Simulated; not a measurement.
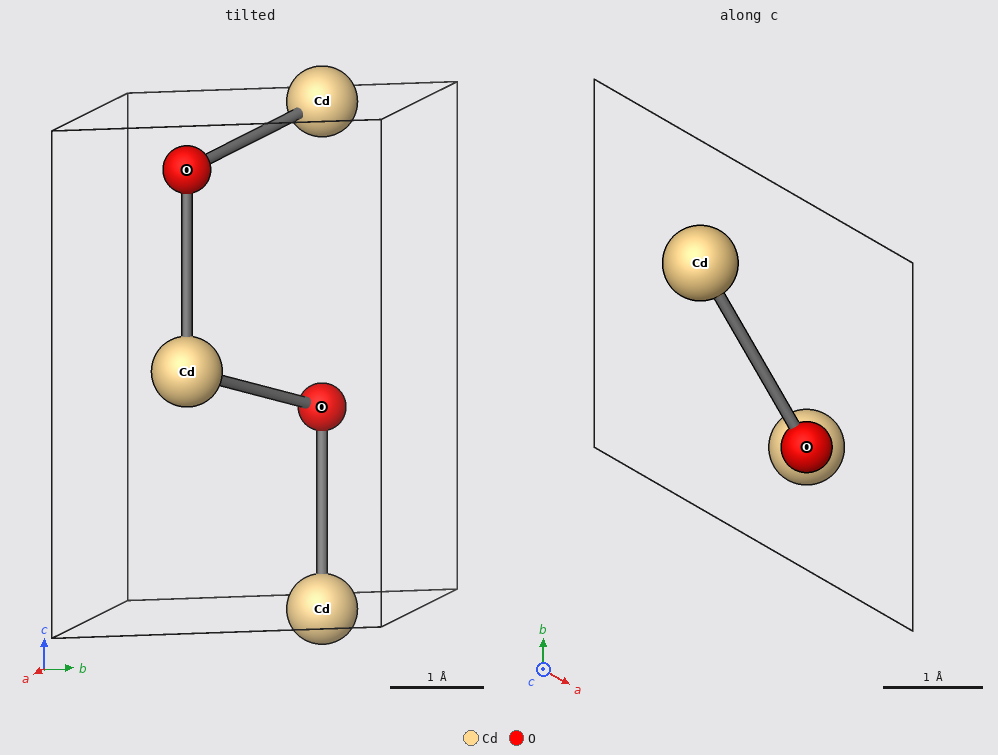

Ball-and-stick drawing of the structure, looking slightly off an axis and along the c axis. The wireframe shows the conventional unit cell.

Cell: a = 3.73 Å, b = 3.73 Å, c = 5.52 Å, α = 90.00°, β = 90.00°, γ = 120.00°.

What is the chemical formula?

Answer. CdO. The cell holds 2 Cd, 2 O, counting shared atoms by their share.

What space-group symmetry does the structure have?

Answer. P6_3mc (No. 186), with Cd on 2b and O on 2b.

In how many dimensions do the bonds extend?

Answer. The bonds build a three-dimensional framework.

The cell started as a structure listed in the Materials Project. The cell was then strained or its atoms displaced on purpose. A calculation with the program used it as input.

The PBEsol single point behind this (4 atoms in its input) took 9.1 s of wall time on one thread (processor not recorded). The program was a development build.
